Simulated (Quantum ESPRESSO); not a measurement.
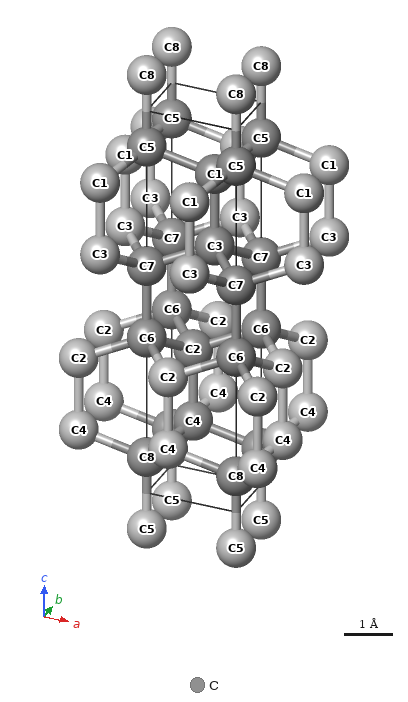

Figure 1. The structure as given in the input (ball-and-stick view of the cell of the calculation, seen slightly off an axis; neighbours outside the cell are drawn fainter; atoms are numbered from 1 in the order of the input).

## Single-point calculation of C (part 1 of 2)

The run: single-point calculation of C (P6₃/mmc, 8 atoms in the cell). Method and program: Kohn-Sham DFT of a periodic cell, PBEsol, PseudoDojo 0.4 SR PBEsol stringent, no spin polarisation (Quantum ESPRESSO 7.5).

The structure derives from an entry of the Crystallography Open Database.

## Output
```
This program is part of the open-source Quantum ESPRESSO suite
     for quantum simulation of materials; please cite
         "P. Giannozzi et al., J. Phys.:Condens. Matter 21 395502 (2009);
         "P. Giannozzi et al., J. Phys.:Condens. Matter 29 465901 (2017);
         "P. Giannozzi et al., J. Chem. Phys. 152 154105 (2020);
          URL
     in publications or presentations arising from this work. More details at

     Message from routine setup:
     using ibrav=0 with symmetry is DISCOURAGED, use correct ibrav instead

     G-vector sticks info
     --------------------
     sticks:   dense  smooth     PW     G-vecs:    dense   smooth      PW
     Sum         511     511    151                30755    30755    5071

     Using Slab Decomposition

     bravais-lattice index     =            0
     lattice parameter (alat)  =       4.7661  a.u.
     unit-cell volume          =     306.2148 (a.u.)^3
     number of atoms/cell      =            8
     number of atomic types    =            1
     number of electrons       =        32.00
     number of Kohn-Sham states=           24
     kinetic-energy cutoff     =      82.0000  Ry
     charge density cutoff     =     328.0000  Ry
     scf convergence threshold =      1.6E-09
     mixing beta               =       0.5000
     number of iterations used =            8  plain     mixing
     Exchange-correlation= PBESOL
                           (   1   4  10   8   0   0   0)

     celldm(1)=   4.766078  celldm(2)=   0.000000  celldm(3)=   0.000000
     celldm(4)=   0.000000  celldm(5)=   0.000000  celldm(6)=   0.000000

     crystal axes: (cart. coord. in units of alat)
               a(1) = (   1.000000   0.000000   0.000000 )
               a(2) = (  -0.500000   0.866025   0.000000 )
               a(3) = (   0.000000   0.000000   3.265969 )

     reciprocal axes: (cart. coord. in units 2 pi/alat)
               b(1) = (  1.000000  0.577350 -0.000000 )
               b(2) = (  0.000000  1.154701  0.000000 )
               b(3) = (  0.000000 -0.000000  0.306188 )

     PseudoPot. # 1 for C  read from file:
     C.upf
     Pseudo is Norm-conserving + core correction, Zval =  4.0
     Generated using ONCVPSP code by D. R. Hamann
     Using radial grid of 1248 points,  4 beta functions with:
                l(1) =   0
                l(2) =   0
                l(3) =   1
                l(4) =   1

     atomic species   valence    mass     pseudopotential
     C                 4.00    12.01100     C ( 1.00)

     24 Sym. Ops., with inversion, found (12 have fractional translation)

   Cartesian axes

     site n.     atom                  positions (alat units)
         1        C      tau(   1) = (   0.5000000   0.2886751   2.7556612  )
         2        C      tau(   2) = (  -0.0000000   0.5773503   1.1226768  )
         3        C      tau(   3) = (   0.5000000   0.2886751   2.1432920  )
         4        C      tau(   4) = (  -0.0000000   0.5773503   0.5103076  )
         5        C      tau(   5) = (   0.0000000   0.0000000   2.9597843  )
         6        C      tau(   6) = (   0.0000000   0.0000000   1.3267998  )
         7        C      tau(   7) = (   0.0000000   0.0000000   1.9391690  )
         8        C      tau(   8) = (   0.0000000   0.0000000   0.3061846  )

     number of k points=    57  Marzari-Vanderbilt smearing, width (Ry)=  0.0007
                       cart. coord. in units 2pi/alat
        k(    1) = (   0.0000000   0.0000000   0.0000000), wk =   0.0034722
        k(    2) = (   0.0000000   0.0000000   0.0765470), wk =   0.0069444
        k(    3) = (   0.0000000   0.0000000  -0.1530939), wk =   0.0034722
        k(    4) = (   0.0000000   0.0962250   0.0000000), wk =   0.0208333
        k(    5) = (   0.0000000   0.0962250   0.0765470), wk =   0.0416667
        k(    6) = (   0.0000000   0.0962250  -0.1530939), wk =   0.0208333
        k(    7) = (   0.0000000   0.1924501   0.0000000), wk =   0.0208333
        k(    8) = (   0.0000000   0.1924501   0.0765470), wk =   0.0416667
        k(    9) = (   0.0000000   0.1924501  -0.1530939), wk =   0.0208333
        k(   10) = (   0.0000000   0.2886751   0.0000000), wk =   0.0208333
        k(   11) = (   0.0000000   0.2886751   0.0765470), wk =   0.0416667
        k(   12) = (   0.0000000   0.2886751  -0.1530939), wk =   0.0208333
        k(   13) = (   0.0000000   0.3849002   0.0000000), wk =   0.0208333
        k(   14) = (   0.0000000   0.3849002   0.0765470), wk =   0.0416667
        k(   15) = (   0.0000000   0.3849002  -0.1530939), wk =   0.0208333
        k(   16) = (   0.0000000   0.4811252   0.0000000), wk =   0.0208333
        k(   17) = (   0.0000000   0.4811252   0.0765470), wk =   0.0416667
        k(   18) = (   0.0000000   0.4811252  -0.1530939), wk =   0.0208333
        k(   19) = (   0.0000000  -0.5773503   0.0000000), wk =   0.0104167
        k(   20) = (   0.0000000  -0.5773503   0.0765470), wk =   0.0208333
        k(   21) = (   0.0000000  -0.5773503  -0.1530939), wk =   0.0104167
        k(   22) = (   0.0833333   0.1443376   0.0000000), wk =   0.0208333
        k(   23) = (   0.0833333   0.1443376   0.0765470), wk =   0.0416667
        k(   24) = (   0.0833333   0.1443376  -0.1530939), wk =   0.0208333
        k(   25) = (   0.0833333   0.2405626   0.0000000), wk =   0.0416667
        k(   26) = (   0.0833333   0.2405626   0.0765470), wk =   0.0833333
        k(   27) = (   0.0833333   0.2405626  -0.1530939), wk =   0.0416667
        k(   28) = (   0.0833333   0.3367877   0.0000000), wk =   0.0416667
        k(   29) = (   0.0833333   0.3367877   0.0765470), wk =   0.0833333
        k(   30) = (   0.0833333   0.3367877  -0.1530939), wk =   0.0416667
        k(   31) = (   0.0833333   0.4330127   0.0000000), wk =   0.0416667
        k(   32) = (   0.0833333   0.4330127   0.0765470), wk =   0.0833333
        k(   33) = (   0.0833333   0.4330127  -0.1530939), wk =   0.0416667
        k(   34) = (   0.0833333   0.5292377   0.0000000), wk =   0.0416667
        k(   35) = (   0.0833333   0.5292377   0.0765470), wk =   0.0833333
        k(   36) = (   0.0833333   0.5292377  -0.1530939), wk =   0.0416667
        k(   37) = (   0.1666667   0.2886751   0.0000000), wk =   0.0208333
        k(   38) = (   0.1666667   0.2886751   0.0765470), wk =   0.0416667
        k(   39) = (   0.1666667   0.2886751  -0.1530939), wk =   0.0208333
        k(   40) = (   0.1666667   0.3849002   0.0000000), wk =   0.0416667
        k(   41) = (   0.1666667   0.3849002   0.0765470), wk =   0.0833333
        k(   42) = (   0.1666667   0.3849002  -0.1530939), wk =   0.0416667
        k(   43) = (   0.1666667   0.4811252   0.0000000), wk =   0.0416667
        k(   44) = (   0.1666667   0.4811252   0.0765470), wk =   0.0833333
        k(   45) = (   0.1666667   0.4811252  -0.1530939), wk =   0.0416667
        k(   46) = (   0.1666667   0.5773503   0.0000000), wk =   0.0208333
        k(   47) = (   0.1666667   0.5773503   0.0765470), wk =   0.0416667
        k(   48) = (   0.1666667   0.5773503  -0.1530939), wk =   0.0208333
        k(   49) = (   0.2500000   0.4330127   0.0000000), wk =   0.0208333
        k(   50) = (   0.2500000   0.4330127   0.0765470), wk =   0.0416667
        k(   51) = (   0.2500000   0.4330127  -0.1530939), wk =   0.0208333
        k(   52) = (   0.2500000   0.5292377   0.0000000), wk =   0.0416667
        k(   53) = (   0.2500000   0.5292377   0.0765470), wk =   0.0833333
        k(   54) = (   0.2500000   0.5292377  -0.1530939), wk =   0.0416667
        k(   55) = (   0.3333333   0.5773503   0.0000000), wk =   0.0069444
        k(   56) = (   0.3333333   0.5773503   0.0765470), wk =   0.0138889
        k(   57) = (   0.3333333   0.5773503  -0.1530939), wk =   0.0069444

     Dense  grid:    30755 G-vectors     FFT dimensions: (  27,  27,  90)

     Initial potential from superposition of free atoms

     starting charge      31.9996, renormalised to      32.0000
     Starting wfcs are   32 randomized atomic wfcs

     Self-consistent Calculation

     iteration #  1     ecut=    82.00 Ry     beta= 0.50
     Davidson diagonalization with overlap
     ethr =  1.00E-02,  avg # of iterations =  3.0

     total energy              =     -96.06813024 Ry
     estimated scf accuracy    <       0.44179718 Ry

     iteration #  2     ecut=    82.00 Ry     beta= 0.50
     Davidson diagonalization with overlap
     ethr =  1.38E-03,  avg # of iterations =  1.4

     total energy              =     -96.05262255 Ry
     estimated scf accuracy    <       0.06862180 Ry

     iteration #  3     ecut=    82.00 Ry     beta= 0.50
     Davidson diagonalization with overlap
     ethr =  2.14E-04,  avg # of iterations =  5.1

     total energy              =     -96.06119651 Ry
     estimated scf accuracy    <       0.00079896 Ry

     iteration #  4     ecut=    82.00 Ry     beta= 0.50
     Davidson diagonalization with overlap
     c_bands:  1 eigenvalues not converged
     c_bands:  1 eigenvalues not converged
     c_bands:  1 eigenvalues not converged
     c_bands:  1 eigenvalues not converged
     c_bands:  1 eigenvalues not converged
     c_bands:  1 eigenvalues not converged
     c_bands:  1 eigenvalues not converged
     ethr =  2.50E-06,  avg # of iterations = 12.4

     total energy              =     -96.06138204 Ry
     estimated scf accuracy    <       0.00029047 Ry

     iteration #  5     ecut=    82.00 Ry     beta= 0.50
     Davidson diagonalization with overlap
     ethr =  9.08E-07,  avg # of iterations =  1.6

     total energy              =     -96.06139368 Ry
     estimated scf accuracy    <       0.00001423 Ry

     iteration #  6     ecut=    82.00 Ry     beta= 0.50
     Davidson diagonalization with overlap
     ethr =  4.45E-08,  avg # of iterations =  2.1

     total energy              =     -96.06139767 Ry
     estimated scf accuracy    <       0.00000075 Ry

     iteration #  7     ecut=    82.00 Ry     beta= 0.50
     Davidson diagonalization with overlap
     ethr =  2.34E-09,  avg # of iterations =  2.5

     total energy              =     -96.06139753 Ry
     estimated scf accuracy    <       0.00000041 Ry

     iteration #  8     ecut=    82.00 Ry     beta= 0.50
     Davidson diagonalization with overlap
     ethr =  1.28E-09,  avg # of iterations =  2.0

     End of self-consistent calculation

          k = 0.0000 0.0000 0.0000 (  3825 PWs)   bands (ev):

    -8.2051  -6.5061  -6.4559  -2.3364  -0.1532   6.7105   6.7879  10.4336
    10.4336  11.5126  11.5126  11.7393  11.7393  13.2695  13.4963  13.4963
    18.6480  18.6480  19.1753  20.4659  20.4660  20.8547  21.4275  21.4277

          k = 0.0000 0.0000 0.0765 (  3807 PWs)   bands (ev):

    -8.0965  -7.2315  -5.5287  -3.1541   0.8452   4.6277   8.8966  10.5123
    10.5123  11.1157  11.1157  12.2197  12.2197  12.5734  13.2982  13.2982
    18.8783  18.8783  19.5313  20.0931  20.0931  20.6804  21.6952  21.6952

          k = 0.0000 0.0000-0.1531 (  3776 PWs)   bands (ev):

    -7.7712  -7.7712  -4.3954  -4.3954   2.6226   2.6226  10.7444  10.7444
    10.7444  10.7444  10.9302  10.9302  12.8113  12.8113  12.8113  12.8113
    19.4425  19.4425  19.4425  19.4426  20.1872  20.1872  21.7268  21.7268

          k = 0.0000 0.0962 0.0000 (  3820 PWs)   bands (ev):

    -8.0341  -6.3383  -6.2873  -2.1843   0.0057   6.7914   6.8700   9.5704
    10.0566  10.7180  10.9406  11.2234  11.3920  12.7868  12.9898  13.2254
    18.7638  19.0500  19.4723  20.3883  21.0333  21.2760  21.3506  21.8226

          k = 0.0000 0.0962 0.0765 (  3802 PWs)   bands (ev):

    -7.9256  -7.0620  -5.3625  -2.9960   0.9953   4.7432   8.9172   9.6562
    10.1397  10.2901  10.7787  11.4542  11.9203  12.3347  12.6443  13.0273
    18.8608  19.2825  19.7234  20.1742  20.5742  21.0500  21.6583  22.1846

          k = 0.0000 0.0962-0.1531 (  3798 PWs)   bands (ev):

    -7.6008  -7.6008  -4.2323  -4.2323   2.7588   2.7588   9.8943   9.8943
    10.3852  10.3852  10.8524  10.8524  12.1050  12.1050  12.5328  12.5328
    19.3014  19.3014  19.8661  19.8661  20.6131  20.6131  21.9591  21.9593

          k = 0.0000 0.1925 0.0000 (  3824 PWs)   bands (ev):

    -7.5229  -5.8373  -5.7835  -1.7299   0.4698   6.9376   7.0234   7.6066
     8.8689   9.1498   9.2210  10.5124  10.6033  11.1256  12.2766  12.5540
    18.6515  19.7820  19.9889  20.0804  21.0812  22.3942  22.4783  22.9033

          k = 0.0000 0.1925 0.0765 (  3826 PWs)   bands (ev):

    -7.4149  -6.5554  -4.8664  -2.5247   1.4326   5.0537   7.6380   8.3632
     8.8024   9.3104   9.8459   9.9980  10.8415  11.2026  11.9714  12.3543
    18.6354  19.3645  20.2392  20.5511  21.0728  21.7267  22.3343  22.4944

          k = 0.0000 0.1925-0.1531 (  3820 PWs)   bands (ev):

    -7.0916  -7.0916  -3.7459  -3.7459   3.1480   3.1480   7.9172   7.9172
     9.5742   9.5742  10.0125  10.0125  11.0512  11.0512  11.8461  11.8461
    18.8691  18.8691  20.8880  20.8880  20.9793  20.9793  22.2994  22.2994

          k = 0.0000 0.2887 0.0000 (  3854 PWs)   bands (ev):

    -6.6778  -5.0118  -4.9515  -0.9810   1.1778   5.1389   6.1919   6.3240
     7.6127   8.0913   8.3336   9.0953   9.7000   9.7496  11.2767  11.7770
    18.2813  19.5675  19.7596  20.9209  21.2889  22.5265  22.5900  23.9493

          k = 0.0000 0.2887 0.0765 (  3844 PWs)   bands (ev):

    -6.5706  -5.7190  -4.0494  -1.7510   2.0852   5.0616   5.4027   6.4119
     7.1468   8.4268   8.7142   9.1438   9.4580  10.3923  11.1870  11.5749
    18.2744  18.9731  20.2993  21.1155  21.2090  22.2660  22.9932  23.2095

          k = 0.0000 0.2887-0.1531 (  3842 PWs)   bands (ev):

    -6.2501  -6.2501  -2.9464  -2.9464   3.6513   3.6513   5.6642   5.6642
     7.9874   7.9874   8.7018   8.7018  10.6273  10.6273  11.0561  11.0561
    18.4564  18.4564  20.7691  20.7691  21.9713  21.9713  22.5698  22.5698

          k = 0.0000 0.3849 0.0000 (  3842 PWs)   bands (ev):

    -5.5137  -3.8856  -3.8085   0.0357   1.6730   3.0552   4.0568   4.3063
     6.9941   7.6104   7.6171   8.3921   9.0158   9.0469  10.2770  11.1168
    17.9400  19.2809  19.4970  20.9177  21.4959  21.6242  22.0207  24.5975

          k = 0.0000 0.3849 0.0765 (  3847 PWs)   bands (ev):

    -5.4082  -4.5705  -2.9361  -0.7133   2.2225   3.2066   3.7351   5.0222
     6.1957   6.9820   7.7056   8.4383   9.2076   9.7118  10.3135  10.9128
    17.9856  18.7483  20.0030  20.9707  21.5035  21.8254  22.4858  23.3424

          k = 0.0000 0.3849-0.1531 (  3852 PWs)   bands (ev):

    -5.0926  -5.0926  -1.8655  -1.8655   2.7884   2.7884   4.7562   4.7562
     6.0450   6.0450   7.9866   7.9866  10.0243  10.0243  10.3872  10.3872
    18.2448  18.2448  20.6009  20.6009  21.9057  21.9057  22.7112  22.7112

          k = 0.0000 0.4811 0.0000 (  3840 PWs)   bands (ev):

    -4.0749  -2.5694  -2.4096   0.2552   1.0181   1.5492   2.2509   4.1388
     5.0006   7.0185   7.1488   8.5729   8.5964   8.7617   9.8013  10.6874
    17.8131  19.2599  19.2955  19.6050  20.9914  21.7296  21.9101  24.6531

          k = 0.0000 0.4811 0.0765 (  3850 PWs)   bands (ev):

    -3.9733  -3.1737  -1.6532   0.0840   0.6693   1.5159   2.4801   4.3800
     4.9191   7.0122   7.2450   7.9855   8.6972   9.2717   9.7174  10.4824
    17.9083  18.6714  19.8717  20.0503  21.3245  21.6137  22.0865  23.3790

          k = 0.0000 0.4811-0.1531 (  3844 PWs)   bands (ev):

    -3.6703  -3.6703  -0.7353  -0.7353   0.9420   0.9420   3.4234   3.4234
     6.1164   6.1164   7.5290   7.5290   9.2276   9.2276   9.9530   9.9530
    18.2045  18.2045  20.5862  20.5862  21.1447  21.1447  23.0560  23.0560

          k = 0.0000-0.5774 0.0000 (  3858 PWs)   bands (ev):

    -2.8054  -2.1620  -1.2973  -0.2046  -0.0750   0.2705   2.9675   3.4280
     4.8863   6.2595   6.9910   8.4206   8.4420   8.9147   9.7533  10.5396
    17.8523  19.0022  19.2740  19.4140  20.4077  21.7829  21.9889  24.5719

          k = 0.0000-0.5774 0.0765 (  3856 PWs)   bands (ev):

    -2.7255  -2.2590  -1.3334  -0.6905   0.3390   0.9280   2.3024   2.9122
     5.5990   6.6482   7.0875   7.8304   8.6610   9.1204   9.4167  10.3341
    17.9401  18.6696  19.5241  20.1231  20.6772  21.7025  22.1487  23.4961

          k = 0.0000-0.5774-0.1531 (  3860 PWs)   bands (ev):

    -2.5085  -2.5085  -1.1454  -1.1454   1.2090   1.2090   1.9520   1.9520
     6.6017   6.6017   7.3724   7.3724   8.7239   8.7239   9.8036   9.8036
    18.2129  18.2129  20.4973  20.4973  21.0099  21.0099  23.1461  23.1467

          k = 0.0833 0.1443 0.0000 (  3823 PWs)   bands (ev):
```

Time and hardware: the PBEsol single point behind this (8 atoms in its input) took 77 s of wall time on one thread of Arm Neoverse V1. Launch command: `OMP_NUM_THREADS=1 pw.x -in pw.in > pw.out`. The host was shared, so the time is rough.
